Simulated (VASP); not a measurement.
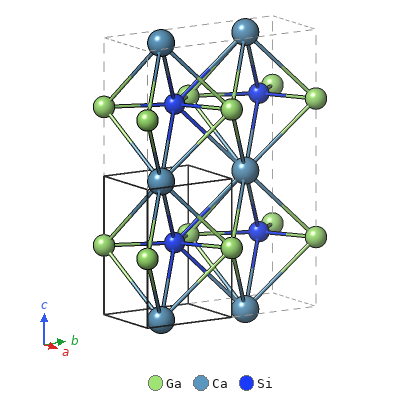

CaGaSi, space group P-6m2 (No. 187), a = 4.108 Å, b = 4.108 Å, c = 4.408 Å, α = 90.00°, β = 90.00°, γ = 120.00°. Source: a cell listed in the Materials Project, as set up for an electronic-structure calculation. Forms under 0.4 % of the area are left out. Forms are taken in the Laue class: a face and its opposite count as one form.

Which faces does the BFDH rule predict for this crystal?

The forms computed, by share of the surface:

| form | faces | d (Å) | share of area (%) |
| --- | --- | --- | --- |
| {100} | 6 | 3.558 | 61.7 |
| {001} | 2 | 4.408 | 38.3 |

Widths along a, b and c stand as 1.00 : 1.00 : 0.70.

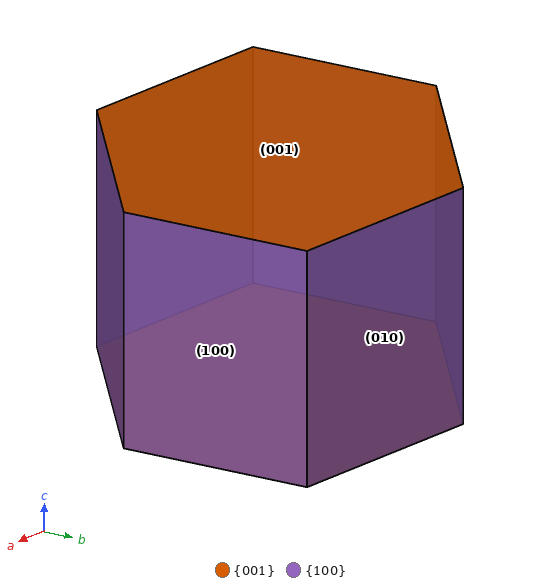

The computed shape, faces indexed. The rule is geometric and ignores bonding and growth conditions.

Run time: the PBE single point behind this (3 atoms in its input) took 65 s (wall time) on one MPI rank of Intel Xeon Platinum 8488C (Sapphire Rapids). Launch command: `mpirun -np 1 vasp_std > vasp.out`. The host was shared with other jobs, which can slow a run.
